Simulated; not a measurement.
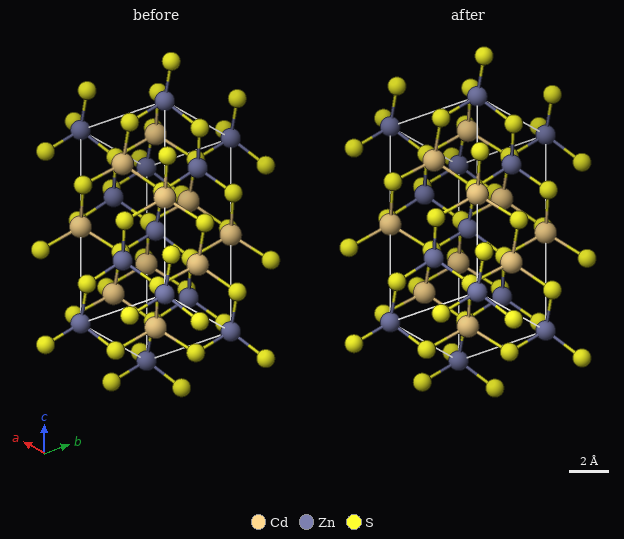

The structure of crystalline ZnCdS2 (a generated structure, set up in I-42d) before (left) and after (right) a relaxation, at one scale.

The picture is a ball-and-stick view of the conventional cell (2 times the calculation's cell), seen from a free direction. Lengths and directions refer to the drawn axes.

Case: Cu → Zn, In → Cd on all its sites, cell and atoms relaxed.

These are results of DFT PBE, scalar-relativistic, plane waves, PAW, not measurements.

Input
```yaml
crystal:
  lattice:
    - [-2.7577863097, 2.7577863097, 5.5559952311]
    - [2.7577863097, -2.7577863097, 5.5559952311]
    - [2.7577863097, 2.7577863097, -5.5559952311]
  atoms:
    - { symbol: Cd, position: [0.5, 0.5, 0.0] }
    - { symbol: Cd, position: [0.25, 0.75, 0.5] }
    - { symbol: Zn, position: [0.0, 0.0, 0.0] }
    - { symbol: Zn, position: [0.75, 0.25, 0.5] }
    - { symbol: S, position: [0.375, 0.3450189839, 0.4700189839] }
    - { symbol: S, position: [0.6549810161, 0.125, 0.0299810161] }
    - { symbol: S, position: [0.875, 0.9049810161, 0.5299810161] }
    - { symbol: S, position: [0.0950189839, 0.625, 0.9700189839] }
basis:
  ecutwfc: 420
kpoints:
  mp_grid: { grid: [8, 8, 8] }
hamiltonian:
  xc: pbe
scf:
  occupations: { method: gaussian, width: 0.02 }
output:
  forces: true
  stress: true
  eigenvalues: true
relax:
  adjacent_minimum: "off"
  f_tol: 0.01
  max_steps: 60
  cell: { stress_tol: 0.1 }
```

Launched with:
```bash
dft run input.yaml --threads 2 --pin off --max-ram 5120MiB --backend cpu --events-out ev --progress --plain --runs-dir out
```

Question: Describe what moved and what it gained.

Answer: Over 3 accepted moves (4 points after the start) the energy falls by 0.244 eV per cell of the calculation. The largest force component goes from 0.011 to 0.0016 eV/Å. The pressure goes from 5.84 to 0.00 GPa. At 1 point the geometry stayed and the basis and grid were re-selected for the new cell (energy shift of 4.3 meV per cell of the calculation at most each time). The atoms keep their places relative to the cell (all moves are under 0.005 Å). The drawn cell changes as follows: a = b 5.516 → 5.707 Å (+3.5 %), c 11.112 → 11.243 Å (+1.2 %); the volume changes by +8.3 %. Some distances before and after: Cd1–S5 2.493 → 2.560 Å, Zn3–S5 2.303 → 2.366 Å. The space group stays I-42d (No. 122).

Cost: the PBE cell relaxation behind this (8 atoms in its input) took 63 s of wall time on 2 threads of Intel Xeon 6975P-C (Granite Rapids), with a peak memory of 0.88 GiB. The host was shared with other jobs. The program was a development build.
